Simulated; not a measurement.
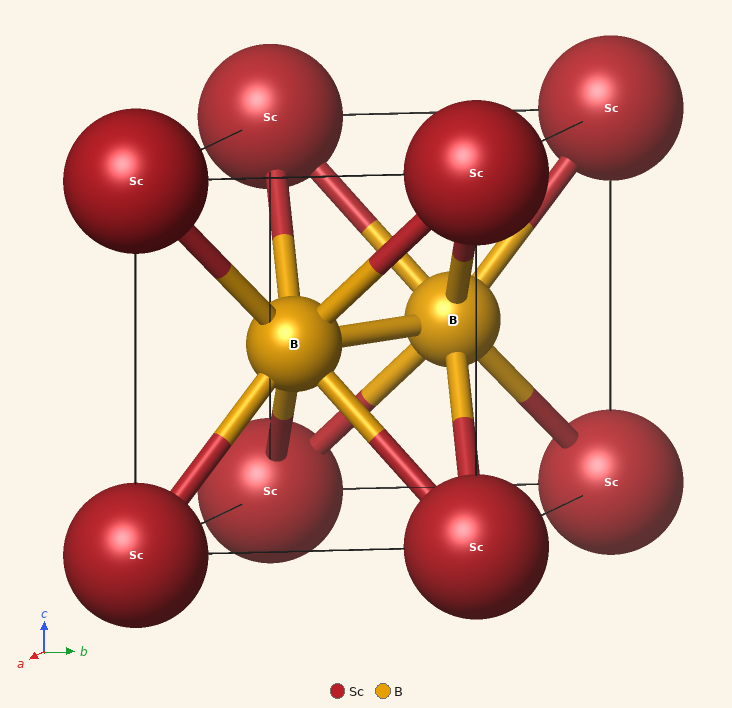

Drawn in the ball-and-stick manner and seen slightly off an axis. The parallelepiped is the conventional unit cell. Cell: a = 3.13 Å, b = 3.13 Å, c = 3.48 Å, α = 90.00°, β = 90.00°, γ = 120.00°.

Provenance: a structure as deposited in the Crystallography Open Database. Earlier steps of the study, as a rule a relaxation of our own, may have changed the cell and positions, so they can lie some per cent off the listed ones. It went into a calculation with the program.

> Give a description of the structure.

Chemical formula ScB₂. Space group P6/mmm (No. 191), lattice primitive hexagonal. The structure is of the kind named AlB₂ type. In the cell are 1 Sc, 2 B, which makes 1 formula unit. Each Sc atom is coordinated by twelve B at about 2.5 Å. B is linked to six Sc and three B (about 2.5 Å to Sc, 1.8 Å to B). The bonds build a three-dimensional framework.

All computed values are from the program, DFT PBEsol, scalar-relativistic, plane waves, PAW. Settings: plane waves to 420 eV, the zone sampled with 18×18×12 points, Gaussian smearing of 0.1 eV, no spin polarisation.

> What does the calculation say: metal or gapped?

A metal: bands cross the Fermi level.

> What net charge does each kind of atom have (Bader)?

Sc +1.49 e; B -0.75 e.

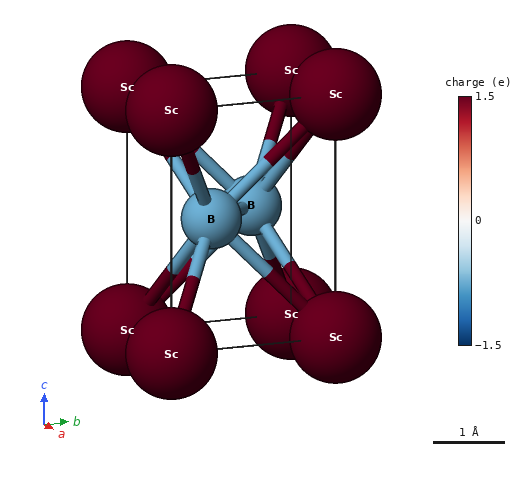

The atoms coloured by those charges. The run's cell of 3 atoms is drawn.

> Do the forces and the stress vanish for this geometry?

Yes. All forces vanish to within 0.01 eV/Å. The pressure is 0.0 GPa, close to zero.

Time and hardware: a run of the PBEsol single point behind this (3 atoms in its input) needed 75 s of wall time on one thread of AMD EPYC 7571, with a peak memory of 0.53 GiB. Command: `dft run input.yaml --threads 1 --pin off --max-ram 2560MiB --backend cpu --events-out ev --progress --plain --runs-dir out`. The host was shared with other jobs. The program was a development build.
